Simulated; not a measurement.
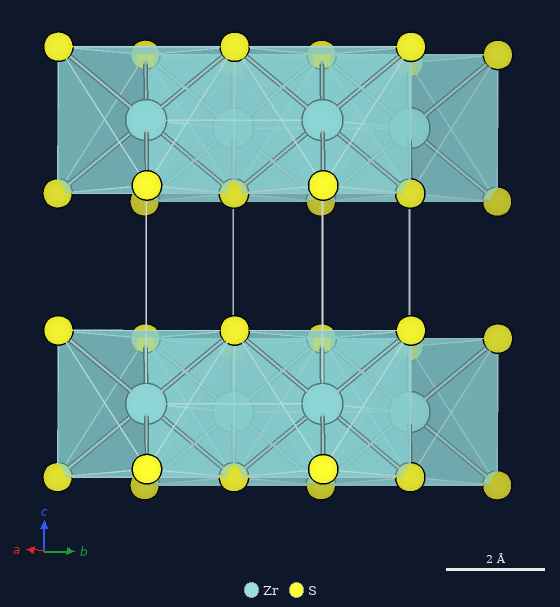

The starting point is a symmetric starting cell of ZrS2. Style: polyhedral. Shown: the cell of the calculation, from a free direction.

All numbers below come from an electronic-structure code, DFT r2SCAN, scalar-relativistic, plane waves, PAW. Set-up: plane-wave cutoff 500 eV; k-point mesh 9 × 9 × 6; occupations gaussian; smearing width 0.02 eV; no spin polarisation.

The variant: The cell is strained by −1.1 % along c and +4.9 % across it (volume +8.8 %) and the S atoms are displaced by 0.04 Å relative to the cell: S3 0.04 Å along −c. No relaxation follows. The starting cell wasn't computed here and needn't be at equilibrium, so the pressure needn't be due to the change alone.

Input file:
```yaml
crystal:
  lattice:
    - [3.8074333937, 0.0, 0.0]
    - [-1.9037166969, 3.2973340421, 0.0]
    - [0.0, 0.0, 5.784948]
  atoms:
    - { symbol: Zr, position: [0.0, 0.0, 0.0] }
    - { symbol: S, position: [0.3333333333, 0.6666666667, 0.2554807429] }
    - { symbol: S, position: [0.6666666667, 0.3333333333, 0.7445192571] }
basis:
  ecutwfc: 500
kpoints:
  mp_grid: { grid: [9, 9, 6] }
hamiltonian:
  xc: r2scan
scf:
  occupations: { method: gaussian, width: 0.02 }
output:
  forces: true
  stress: true
  eigenvalues: true
  populations: true
```

Q: What does the calculation give for the changed structure?

A: The pressure is −7.1 GPa (not all of it need come from the change, since the unchanged cell can be under pressure at this level too). The principal stresses (compression positive) are −5.1 GPa along c and −8.1 GPa across it. The largest forces, 1.1 eV/Å, act on S2 and S3; on S2 it points along −c. The forces point straight back along the displacements (cosine −1.00). Near-neighbour distances before and after: S–Zr 2.553 → 2.649 Å. The space group stays P-3m1 (No. 164).

The changed structure in the same view:

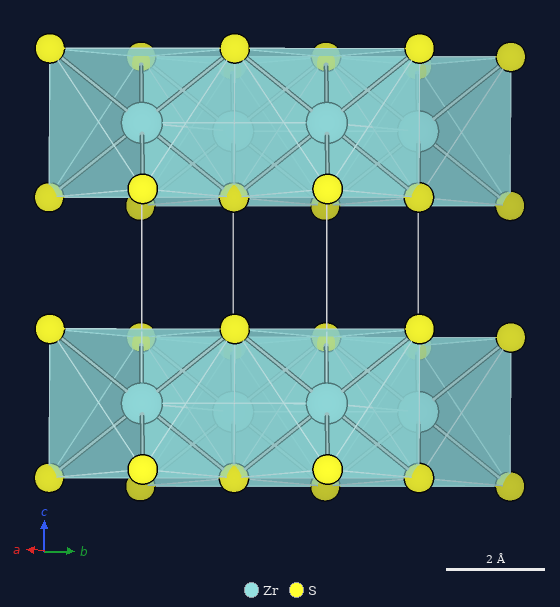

Cost: the r2SCAN single point behind this (3 atoms in its input) took 13 s of wall time on one thread (processor not recorded). The program was a development build.
